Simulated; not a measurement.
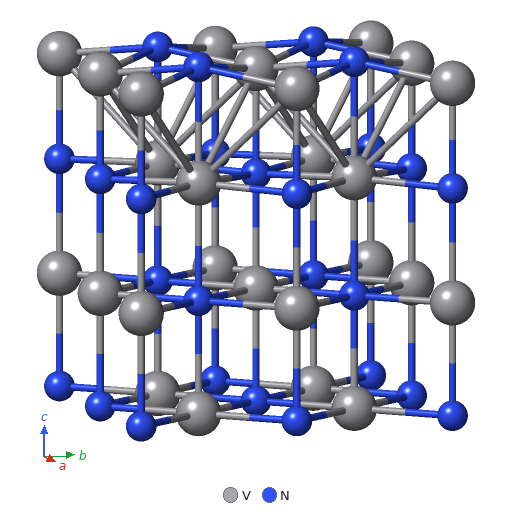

System: B on a slab of content VN. The picture shows the clean slab (repeated in the plane, vacuum cut away).

The given structure:
```yaml
crystal:
  lattice:
    - [2.87990, 0.00000, 0.00000]
    - [0.00000, 2.87990, 0.00000]
    - [0.00000, 0.00000, 23.10930]
  atoms:
    - { symbol: V, position: [0.50000, 0.50000, 0.36782] }
    - { symbol: N, position: [0.00000, 0.00000, 0.36782] }
    - { symbol: V, position: [0.00000, 0.00000, 0.45594] }
    - { symbol: N, position: [0.50000, 0.50000, 0.45594] }
    - { symbol: V, position: [0.50000, 0.50000, 0.54787] }
    - { symbol: N, position: [0.00000, 0.00000, 0.54528] }
    - { symbol: V, position: [0.00000, 0.00000, 0.62732] }
    - { symbol: N, position: [0.50000, 0.50000, 0.63841] }
```

Input of one of the runs behind the figure:
```
crystal:
  lattice:
    - [2.8799338672, 0.0, 0.0]
    - [0.0, 2.8799338672, 0.0]
    - [0.0, 0.0, 25.1092623007]
  atoms:
    - { symbol: V, position: [0.5, 0.5, 0.3385204988] }
    - { symbol: "N", position: [0.0, 0.0, 0.3385204988] }
    - { symbol: V, position: [0.0, 0.0, 0.4196228722] }
    - { symbol: "N", position: [0.5, 0.5, 0.4196228722] }
    - { symbol: V, position: [0.5, 0.5, 0.5042346407] }
    - { symbol: "N", position: [0.0, 0.0, 0.5018466463] }
    - { symbol: V, position: [0.0, 0.0, 0.5773566382] }
    - { symbol: "N", position: [0.5, 0.5, 0.5875627085] }
    - { symbol: B, position: [0.5, 0.8333333333, 0.6504876954] }
basis:
  ecutwfc: 420
kpoints:
  mp_grid: { grid: [10, 10, 1] }
hamiltonian:
  xc: pbesol
scf:
  occupations: { method: gaussian, width: 0.1 }
output:
  forces: true
  eigenvalues: true
  write_density: true
  write_potential: true
  elf: true
  volumetric_format: npy
relax:
  adjacent_minimum: "off"
  f_tol: 0.02
  max_steps: 25
  constraints: [{ sites: [0, 1, 2, 3, 4, 5, 6, 7] }, { site: 8, fix: xy }]
efield:
  axis: 3
  dipole_correction: true
  ramp_width: 0.04
```

Command:
```bash
dft run input.yaml --threads 2 --pin off --max-ram 5120MiB --backend cpu --events-out ev --progress --plain --runs-dir out
```

Computed with an electronic-structure code: energy and height of an adatom over a grid of places on the top face of the given rigid slab, only its height relaxed, places count in fractions of the surface's own cell from its highest atom, energies count from the lowest place, plane waves with PAW datasets, Γ-centred k mesh. Level: PBEsol, no spin polarisation.

- wave cutoff: 420 eV
- k mesh: 10×10×1
- occupations: Gaussian
- smearing width: 0.1 eV
- boundary: dipole corrected
- surface cell: (1, 1)

Predict the energy of the adatom over the surface cell, seen from above.

The lowest grid place is (0, 0) in fractions of the surface cell, with the adatom 1.41 Å high; the highest is (0.333, 0.333), 1.62 eV above it, at a height of 1.85 Å. The adsorption energy at the lowest place is −4.19 eV, counted from the clean slab and the free adsorbate.

Energy above the lowest place (eV); rows: first fraction, columns: second fraction:
|  | 0 | 0.333 | 0.667 |
| --- | --- | --- | --- |
| 0 | 0.00 | 0.60 | 0.60 |
| 0.333 | 0.60 | 1.62 | 1.62 |
| 0.667 | 0.60 | 1.62 | 1.62 |

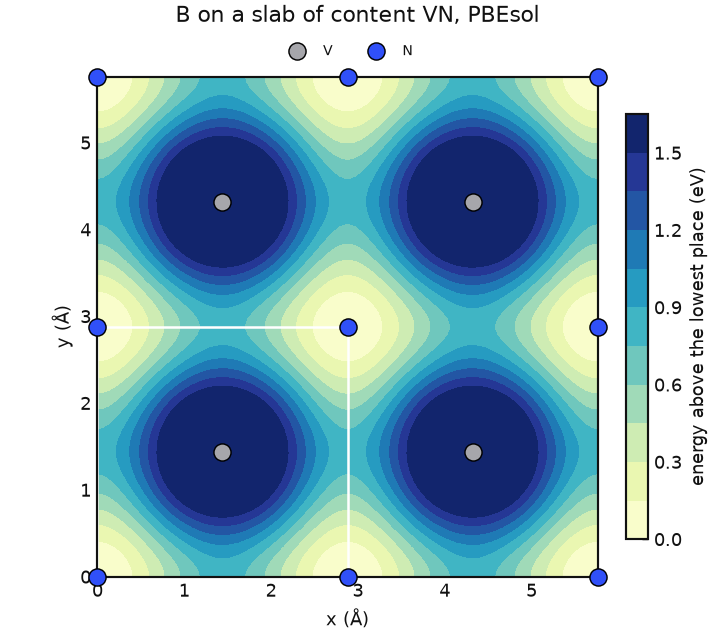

The map is interpolated from a 3×3 grid and repeated; circles mark the atoms within 1 Å of the top, the white lines the surface cell, whose origin is the highest atom.

Keep in mind: no spin polarisation, a magnetic state may lie lower; xc potential rough in thin density.

Cost: 4 timed runs behind this (PBEsol relaxation; inputs of 8 to 9 atoms) took 50 s to 2.8 min of wall time each, on 2 threads of AMD EPYC 7R43 (Zen 3) or Arm Neoverse V2. The hosts were shared with other jobs. The program was a development build.
